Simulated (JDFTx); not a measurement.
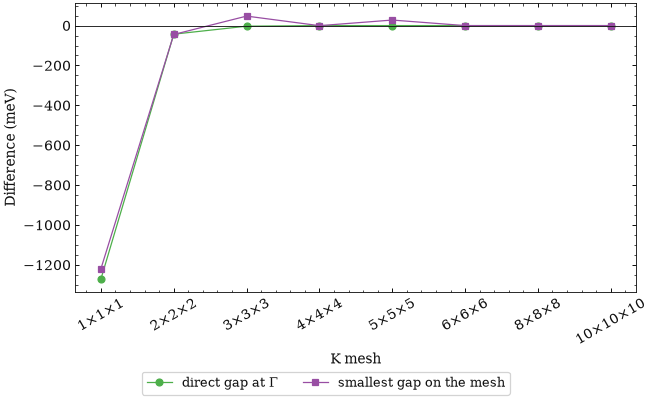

Gaps of CsCl-type KF, space group Pm-3m, 2 atoms in the cell (cubic a = 3.259 Å) as the k mesh is raised, all else fixed. The plot shows differences from the last run, and for the smallest gap from the finest mesh that holds both band edges. Method: RPBE, SG15-PBE-1.2, no spin polarisation, no spin-orbit coupling, 1088 eV cutoff, Fermi-Dirac smearing of 0.05 eV (JDFTx).

Q: Which k mesh is enough for 10 meV?

A: The direct gap at Γ starts −1271 meV from the last run and stays within 10 meV of it from 3×3×3 on. The smallest gap needs the band edges (M and Γ) on the mesh. The meshes that have them give 6.577 eV (2×2×2), 6.622 eV (4×4×4), 6.622 eV (6×6×6), 6.622 eV (8×8×8) and 6.622 eV (10×10×10), the last being the best value; the others give 5.403 eV (1×1×1), 6.670 eV (3×3×3) and 6.650 eV (5×5×5).

```csv
k mesh,direct gap at Γ (eV),smallest gap on the mesh (eV)
1×1×1,5.402,5.403
2×2×2,6.630,6.577
3×3×3,6.670,6.670
4×4×4,6.673,6.622
5×5×5,6.673,6.650
6×6×6,6.673,6.622
8×8×8,6.673,6.622
10×10×10,6.673,6.622
```

The potentials were made for another functional. LDA, GGA and most meta-GGA functionals understate gaps. The usual form of KF is rocksalt.

Timing: 8 timed runs behind this took 2.9 to 38 s of wall time each (median 8.7 s), on one thread of AMD EPYC 9R45 (Zen 5). Launch command: `jdftx -c 1 -i KF.in -o KF.out`. The hosts were shared with other jobs, which can slow a run.
